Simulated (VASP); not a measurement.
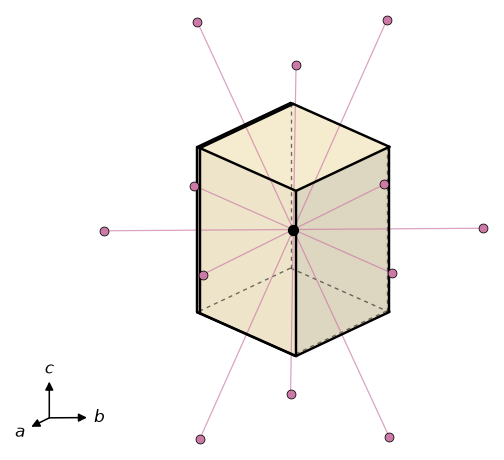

The Wigner–Seitz cell of the crystal's lattice, with lines to the lattice points that define its faces. Crystal: Li3Al2, a cell listed in the Materials Project, as set up for an electronic-structure calculation. Geometry calculated from the standardised cell; symmetry tolerance 0.002 Å.

a = 4.434 Å, b = 4.434 Å, c = 14.119 Å, α = 90.00°, β = 90.00°, γ = 120.00°; lattice centring R.

### What is the cell's combinatorial type?

A rhombic dodecahedron: 12 faces (12 with 4 edges), 24 edges, 14 vertices. Its volume is that of the primitive cell, 80.1 Å³.

### Which lattice vectors do the faces bisect?

```tsv
example	length (Å)	faces	edges of each	area (Å²)
a + b	4.43	6	4	10.3
2/3 a + 1/3 b + 1/3 c	5.36	6	4	6.5
```

Time and hardware: the PBE single point behind this (5 atoms in its input) took 40 s on one MPI rank of AMD EPYC 9R45 (Zen 5). Launch command: `mpirun -np 1 vasp_std > vasp.out`. The host was shared with other jobs.
